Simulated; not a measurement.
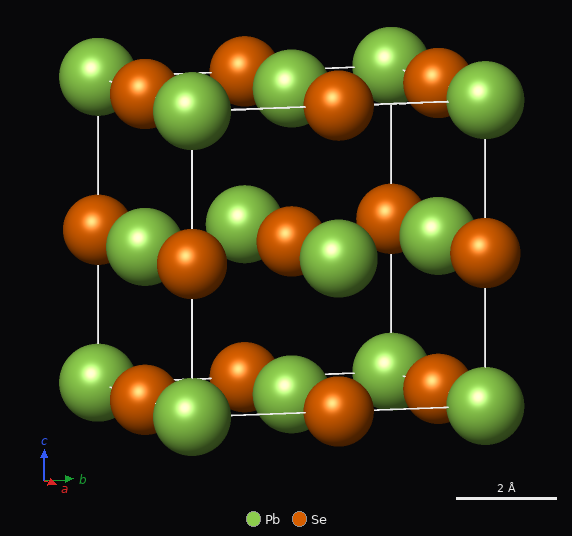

The crystal in a spheres-only representation, seen slightly off an axis. The conventional unit cell is drawn as a box.

Question: Work out the formula from the picture.

Answer: PbSe. The cell holds 4 Pb, 4 Se, counting shared atoms by their share.

Question: Which of the Bravais lattices applies?

Answer: Face-centred cubic.

Question: Give the space group.

Answer: Fm-3m (No. 225), with Pb on 4a and Se on 4b.

Question: Name the prototype.

Answer: Rock salt (NaCl type).

The starting point was a structure based on an entry of the Crystallography Open Database. This is the structure after a relaxation with DFT PBE, scalar-relativistic, plane waves, PAW.

A run of the PBE cell relaxation behind this needed 15 s (wall time) on one thread of Intel Xeon Platinum 8259CL (Skylake/Cascade Lake). Shared host; development build.
